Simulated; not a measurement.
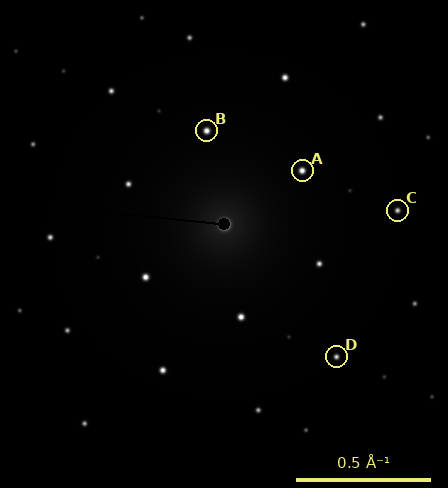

Simulated selected-area electron diffraction pattern (200 kV, kinematic approximation, thin crystal, B = 1 Å² for all atoms). The zone axis points towards the electron source and the pattern is seen from the source side.

HfO₂, space group P2_1/c (No. 14), a = 5.12 Å, b = 5.17 Å, c = 5.29 Å, β = 99.18°. Structure: the input geometry of an electronic-structure calculation (not necessarily at equilibrium).

Spot A is indexed -1 -1 -1 and spot B -1 1 -1.

Q: What are the indices of the remaining marked spots?

A: C = 2A − B = -1 -3 -1 (d = 1.535 Å). D = A − 2B = 1 -3 1 (d = 1.535 Å).

Q: Give [uvw].

A: The cross product of A and B is parallel to [10-1]; every spot obeys hu + kv + lw = 0.

Q: What are the spacings of A and B and the angle between them?

A: d(A) = 2.825 Å, d(B) = 2.825 Å, and the angle is 66.2°.

Time and hardware: the calculation behind this (12 atoms in its input) needed 17 s on 2 threads of AMD EPYC 7R43 (Zen 3), with a peak memory of 0.68 GiB. The host was shared, and the program was a development build.
